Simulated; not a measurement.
System: WS$_{2}$ (slab).

Input file:

```
crystal:
  lattice:
    - [6.3144062729, 0.0, 0.0]
    - [-3.1572031364, 5.4684362421, 0.0]
    - [0.0, 0.0, 23.9213666258]
  atoms:
    - { symbol: S, position: [0.6666666667, 0.3333333333, 0.3344290535] }
    - { symbol: S, position: [0.6666666667, 0.8333333333, 0.3344290535] }
    - { symbol: S, position: [0.1666666667, 0.3333333333, 0.3344290535] }
    - { symbol: S, position: [0.1666666667, 0.8333333333, 0.3344290535] }
    - { symbol: W, position: [0.3334339787, 0.1668611714, 0.4003423872] }
    - { symbol: W, position: [0.3336517239, 0.6669317854, 0.4003613728] }
    - { symbol: W, position: [0.8332017121, 0.1665424704, 0.4003795419] }
    - { symbol: W, position: [0.8332115251, 0.6664735155, 0.4003496456] }
    - { symbol: S, position: [0.6663430171, 0.3329191507, 0.4662997752] }
    - { symbol: S, position: [0.6671330843, 0.8331790477, 0.4663007803] }
    - { symbol: S, position: [0.1666040891, 0.3336796103, 0.4662019101] }
    - { symbol: S, position: [0.1666297442, 0.8335908228, 0.4660783205] }
basis:
  ecutwfc: 420
kpoints:
  mp_grid: { grid: [3, 3, 1] }
hamiltonian:
  xc: pbe
  dispersion: d3bj
scf:
  occupations: { method: gaussian, width: 0.05 }
output:
  forces: true
  eigenvalues: true
  write_density: true
  volumetric_format: npy
efield:
  axis: 3
  dipole_correction: true
  ramp_width: 0.04
```

Command:

```sh
dft run input.yaml --threads 4 --pin off --max-ram 10240MiB --backend cpu --events-out ev --progress --plain --runs-dir out
```

The calculation used DFT PBE+D3(BJ), scalar-relativistic, plane waves, PAW.

Question: What can the converged valence pseudo-density tell about the bonding?

Answer: W–S (2.41 Å): the density is about 0.63 e/Å³ at the midpoint.

Question: Does the calculation give a band gap?

Answer: It is gapped, with a Kohn–Sham gap of 1.9 eV at the computed k-points (the band edges may lie off the mesh, which would make the gap smaller).

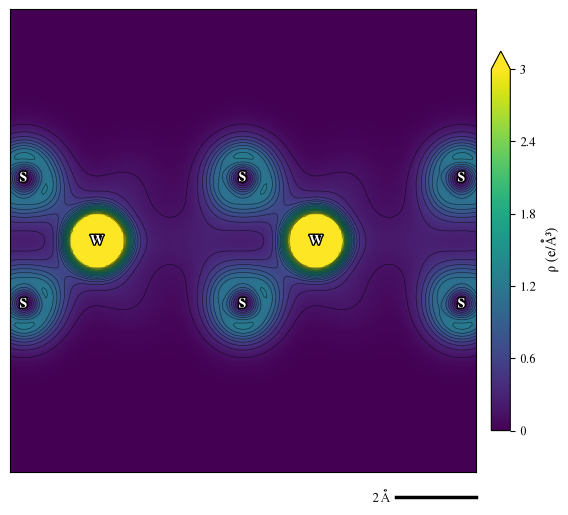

Computed valence pseudo-density on the (110) plane of the calculation cell, a cut from vacuum to vacuum. 

Timing: the PBE+D3(BJ) single point behind this (12 atoms in its input) needed 9.3 s of wall time on 4 threads of Arm Neoverse V1, with a peak memory of 1.4 GiB. The host was shared, and the program was a development build.
